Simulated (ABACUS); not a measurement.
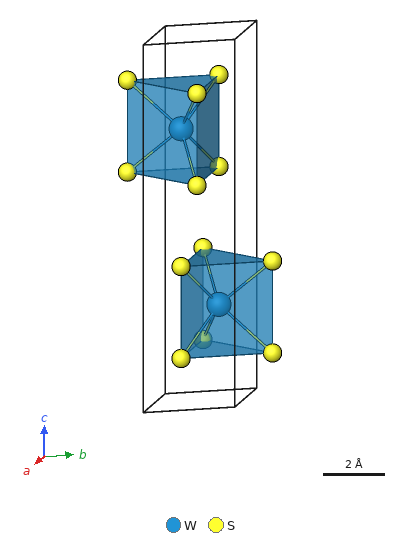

Figure 1. The input geometry (polyhedral view of the cell of the calculation, seen slightly off an axis; polyhedra are completed across the faces of the cell). An atom can appear more than once, as a periodic image.

## Run report: WS$_{2}$, single-point calculation at one volume of an equation of state (part 1 of 2)

- system: WS$_{2}$ (P6₃/mmc, 6 atoms in the cell)
- method: Kohn-Sham DFT of a periodic cell, r2SCAN, SG15 ONCV 1.2 PBE, no spin polarisation (ABACUS 3.10.1)

The structure derives from an entry of the Crystallography Open Database. It belongs to a series of runs on one base structure; here: volume scaled by 0.98.

What the program printed:
```
ABACUS v3.10.1

               Atomic-orbital Based Ab-initio Computation at UStc

 ------------------------------------------------------------------------------------

 READING GENERAL INFORMATION
                           global_out_dir = OUT.WS2/
                           global_in_card = INPUT
                               pseudo_dir = ./
                              orbital_dir =
                                    DSIZE = 4
                                    GSIZE = 1

 READING UNITCELL INFORMATION
                                    ntype = 2
                  lattice constant (Bohr) = 1.88973
              lattice constant (Angstrom) = 1

 READING ATOM TYPE 1
                               atom label = W
                      L=0, number of zeta = 1
                      L=1, number of zeta = 1
                      L=2, number of zeta = 1
             number of atom for this type = 2

 READING ATOM TYPE 2
                               atom label = S
                      L=0, number of zeta = 1
                      L=1, number of zeta = 1
                      L=2, number of zeta = 1
             number of atom for this type = 4

                        TOTAL ATOM NUMBER = 6
DIRECT COORDINATES
    atom                   x                   y                   z     mag                  vx                  vy                  vz
taud_W1            0.6666666667        0.3333333333        0.7500000000  0.0000        0.0000000000        0.0000000000        0.0000000000
taud_W2            0.3333333333        0.6666666667        0.2500000000  0.0000        0.0000000000        0.0000000000        0.0000000000
taud_S1            0.6666666667        0.3333333333        0.3750000000  0.0000        0.0000000000        0.0000000000        0.0000000000
taud_S2            0.3333333333        0.6666666667        0.8750000000  0.0000        0.0000000000        0.0000000000        0.0000000000
taud_S3            0.6666666667        0.3333333333        0.1250000000  0.0000        0.0000000000        0.0000000000        0.0000000000
taud_S4            0.3333333333        0.6666666667        0.6250000000  0.0000        0.0000000000        0.0000000000        0.0000000000

                          Volume (Bohr^3) = 723.965
                             Volume (A^3) = 107.28

 Lattice vectors: (Cartesian coordinate: in unit of a_0)
             +3.15866                  +0                  +0
             -1.57933            +2.73548                  +0
                   +0                  +0            +12.4161
 Reciprocal vectors: (Cartesian coordinate: in unit of 2 pi/a_0)
             +0.31659           +0.182783                  -0
                   -0           +0.365567                  -0
                   +0                  -0          +0.0805406
 The esolver type has been set to : ksdft_pw

                PAO radial cut off (Bohr) = 7

 Read in pseudopotential file is W_ONCV_PBE-1.2.upf
                     pseudopotential type = NC
          exchange-correlation functional = PBE
                 nonlocal core correction = 0
                        valence electrons = 28
                                     lmax = 3
                           number of zeta = 0
                     number of projectors = 8
                           L of projector = 0
                           L of projector = 0
                           L of projector = 1
                           L of projector = 1
                           L of projector = 2
                           L of projector = 2
                           L of projector = 3
                           L of projector = 3
 XC functional updated to : MGGA_X_R2SCAN+MGGA_C_R2SCAN
          exchange-correlation functional = MGGA_X_R2SCAN+MGGA_C_R2SCAN
                PAO radial cut off (Bohr) = 7

 Read in pseudopotential file is S_ONCV_PBE-1.2.upf
                     pseudopotential type = NC
          exchange-correlation functional = PBE
                 nonlocal core correction = 0
                        valence electrons = 6
                                     lmax = 1
                           number of zeta = 0
                     number of projectors = 4
                           L of projector = 0
                           L of projector = 0
                           L of projector = 1
                           L of projector = 1
 XC functional updated to : MGGA_X_R2SCAN+MGGA_C_R2SCAN
          exchange-correlation functional = MGGA_X_R2SCAN+MGGA_C_R2SCAN
     initial pseudo atomic orbital number = 0

 SETUP THE ELECTRONS NUMBER
             electron number of element W = 28
       total electron number of element W = 56
             electron number of element S = 6
       total electron number of element S = 24
            AUTOSET number of electrons:  = 80
                           occupied bands = 40
                                   NBANDS = 48
                                   NLOCAL = 54

%%%%%%%%%%%%%%%%%%%%%%%%%%%%%%%%%%%%%%%%%%%%%%%%%%%%%%%%%%%%%%%%%%%%%%%%%%%%%%%%%%%%%%%%%%%%%%%%%%%%%%%%%%
 Warning: the number of valence electrons in pseudopotential > 6 for W: [Xe] 4f14 5d4 6s2
 Pseudopotentials with additional electrons can yield (more) accurate outcomes, but may be less efficient.
 If you're confident that your chosen pseudopotential is appropriate, you can safely ignore this warning.
%%%%%%%%%%%%%%%%%%%%%%%%%%%%%%%%%%%%%%%%%%%%%%%%%%%%%%%%%%%%%%%%%%%%%%%%%%%%%%%%%%%%%%%%%%%%%%%%%%%%%%%%%%

 SETUP THE PLANE WAVE BASIS
 energy cutoff for charge/potential (unit:Ry) = 344
            fft grid for charge/potential = [ 36, 36, 144 ]
                        fft grid division = [ 1, 1, 1 ]
        big fft grid for charge/potential = [ 36, 36, 144 ]
                                     nbxx = 186624
                                     nrxx = 186624

 SETUP PLANE WAVES FOR CHARGE/POTENTIAL
                    number of plane waves = 78193
                         number of sticks = 847

 PARALLEL PW FOR CHARGE/POTENTIAL
     PROC   COLUMNS(POT)             PW
        1            847          78193
 --------------- sum -------------------
        1            847          78193
                            number of |g| = 14123
                                  max |g| = 31.1159
                                  min |g| = 0

----------- Double Check Mixing Parameters Begin ------------
mixing_type: broyden
mixing_beta: 0.7
mixing_gg0: 1
mixing_gg0_min: 0.1
mixing_ndim: 8
----------- Double Check Mixing Parameters End ------------

 LATTICE VECTORS: (CARTESIAN COORDINATE: IN UNIT OF A0)
             +3.15866                  +0                  +0
             -1.57933            +2.73548                  +0
                   +0                  +0            +12.4161
                       right hand lattice = 1
                                   NORM_A = 3.15866
                                   NORM_B = 3.15866
                                   NORM_C = 12.4161
                           ALPHA (DEGREE) = 90
                           BETA  (DEGREE) = 90
                           GAMMA (DEGREE) = 120

 The lattice vectors have been changed (STRU_SIMPLE.cif)

(for optimal symmetric configuration:)
                             BRAVAIS TYPE = 4
                     BRAVAIS LATTICE NAME = 04. Hexagonal cell
                                    ibrav = 4
                                    IBRAV = 4
                                  BRAVAIS = HEXAGONAL CELL
                       LATTICE CONSTANT A = 3.15866
                                C/A RATIO = 3.93082
Original cell was already a primitive cell.
                        ROTATION MATRICES = 24
              PURE POINT GROUP OPERATIONS = 12
                   SPACE GROUP OPERATIONS = 24
                                       C2 = 3
                                       C3 = 2
                                       C4 = 0
                                       C6 = 0
                                       S1 = 3
                                       S3 = 0
                                       S4 = 0
                                       S6 = 2
                              POINT GROUP = D_3d
                                       C2 = 7
                                       C3 = 2
                                       C4 = 0
                                       C6 = 2
                                       S1 = 7
                                       S3 = 2
                                       S4 = 0
                                       S6 = 2
               POINT GROUP IN SPACE GROUP = D_6h

 SETUP K-POINTS
                                    nspin = 1
                   Input type of k points = Monkhorst-Pack(Gamma)
                                   nkstot = 72
                       right hand lattice = 1
(for reciprocal lattice: )
                             BRAVAIS TYPE = 4
                     BRAVAIS LATTICE NAME = 04. Hexagonal cell
                                    ibrav = 4
                       right hand lattice = 1
(for k-lattice: )
                             BRAVAIS TYPE = 4
                     BRAVAIS LATTICE NAME = 04. Hexagonal cell
                                    ibrav = 4
                       right hand lattice = 1
                        ROTATION MATRICES = 24
                               nkstot_ibz = 14
K-POINTS REDUCTION ACCORDING TO SYMMETRY
     IBZ    DIRECT_X    DIRECT_Y    DIRECT_Z  WEIGHT  ibz2bz
       1  0.00000000  0.00000000  0.00000000  0.0139       0
       2 -0.16666667  0.16666667  0.00000000  0.0833       1
       3 -0.33333333  0.33333333  0.00000000  0.0833       2
       4  0.50000000  0.50000000  0.00000000  0.0417       3
       5 -0.16666667  0.33333333  0.00000000  0.0833       7
       6  0.50000000  0.33333333  0.00000000  0.1667       8
       7  0.33333333  0.33333333  0.00000000  0.0278      14
       8  0.00000000  0.00000000  0.50000000  0.0139      36
       9 -0.16666667  0.16666667  0.50000000  0.0833      37
      10 -0.33333333  0.33333333  0.50000000  0.0833      38
      11  0.50000000  0.50000000  0.50000000  0.0417      39
      12 -0.16666667  0.33333333  0.50000000  0.0833      43
      13  0.50000000  0.33333333  0.50000000  0.1667      44
      14  0.33333333  0.33333333  0.50000000  0.0278      50

                               nkstot now = 14
[... K-POINTS DIRECT COORDINATES: 14 rows ...]

           k-point number in this process = 4
       minimum distributed K point number = 3
[... stars of the k points ...]

[... K-POINTS CARTESIAN COORDINATES: 4 rows ...]

[... K-POINTS DIRECT COORDINATES: 4 rows ...]

 SETUP PLANE WAVES FOR WAVE FUNCTIONS
     energy cutoff for wavefunc (unit:Ry) = 86
              fft grid for wave functions = [ 36, 36, 144 ]
                    number of plane waves = 13433
                         number of sticks = 253

 PARALLEL PW FOR WAVE FUNCTIONS
     PROC   COLUMNS(POT)             PW
        1            253          13433
 --------------- sum -------------------
        1            253          13433

 SETUP NONLOCAL PSEUDOPOTENTIALS IN PLANE WAVE BASIS
 W non-local projectors:
 projector 1 L=0
 projector 2 L=0
 projector 3 L=1
 projector 4 L=1
 projector 5 L=2
 projector 6 L=2
 projector 7 L=3
 projector 8 L=3
 S non-local projectors:
 projector 1 L=0
 projector 2 L=0
 projector 3 L=1
 projector 4 L=1
      TOTAL NUMBER OF NONLOCAL PROJECTORS = 96

 Init Non-Local PseudoPotential table :
 Init Non-Local-Pseudopotential done.

                                     npwx = 9808

 -------------------------------------------
 SELF-CONSISTENT
 -------------------------------------------
                                 init_chg = atomic

 PW ALGORITHM --------------- ION=   1  ELEC=   1--------------------------------

 Notice: Threshold on eigenvalues was too large.
 hsover_error=0.8 > DRHO=0.19744
 Origin diag ethr = 0.01
 New diag ethr = 0.0002468

 Density error is 0.153432974347
                          Error Threshold = 0.000246799842496
----------------------------------------------------------
     Energy           Rydberg                 eV
----------------------------------------------------------
 E_KohnSham     -1167.5872498830     -15885.8395105584
 E_Harris       -1168.9964215407     -15905.0122745630
 E_Fermi        1.1332626672         15.4188296043
----------------------------------------------------------

 PW ALGORITHM --------------- ION=   1  ELEC=   2--------------------------------

 Density error is 0.0887990973503
                          Error Threshold = 0.000191791217934
----------------------------------------------------------
     Energy           Rydberg                 eV
----------------------------------------------------------
 E_KohnSham     -1167.7575158366     -15888.1560977036
 E_Harris       -1155.0828042604     -15715.7077997602
 E_Fermi        1.1207425301         15.2484844008
----------------------------------------------------------

 PW ALGORITHM --------------- ION=   1  ELEC=   3--------------------------------

 Density error is 0.045302383182
                          Error Threshold = 0.000110998871688
----------------------------------------------------------
     Energy           Rydberg                 eV
----------------------------------------------------------
 E_KohnSham     -1167.8298343133     -15889.1400410564
 E_Harris       -1174.9809508405     -15986.4359728892
 E_Fermi        1.1509541960         15.6595352029
----------------------------------------------------------

 PW ALGORITHM --------------- ION=   1  ELEC=   4--------------------------------

 Density error is 0.001182561832
                          Error Threshold = 5.66279789775e-05
----------------------------------------------------------
     Energy           Rydberg                 eV
----------------------------------------------------------
 E_KohnSham     -1167.8453956322     -15889.3517636618
 E_Harris       -1168.4292515963     -15897.2955315850
 E_Fermi        1.1456939802         15.5879662944
----------------------------------------------------------

 PW ALGORITHM --------------- ION=   1  ELEC=   5--------------------------------

 Density error is 4.08845831554e-05
                          Error Threshold = 1.47820229e-06
----------------------------------------------------------
     Energy           Rydberg                 eV
----------------------------------------------------------
 E_KohnSham     -1167.8459976270     -15889.3599542211
 E_Harris       -1167.8080753307     -15888.8439949106
 E_Fermi        1.1468401982         15.6035613913
----------------------------------------------------------

 PW ALGORITHM --------------- ION=   1  ELEC=   6--------------------------------

 Density error is 1.65309889859e-06
                          Error Threshold = 5.11057289443e-08
----------------------------------------------------------
     Energy           Rydberg                 eV
----------------------------------------------------------
 E_KohnSham     -1167.8460140552     -15889.3601777382
 E_Harris       -1167.8076463849     -15888.8381588041
 E_Fermi        1.1467484188         15.6023126688
----------------------------------------------------------

 PW ALGORITHM --------------- ION=   1  ELEC=   7--------------------------------

 Density error is 1.58566739803e-07
                          Error Threshold = 2.06637362323e-09
----------------------------------------------------------
     Energy           Rydberg                 eV
----------------------------------------------------------
 E_KohnSham     -1167.8460148431     -15889.3601884593
 E_Harris       -1167.8327096031     -15889.1791613815
 E_Fermi        1.1467746949         15.6026701731
```
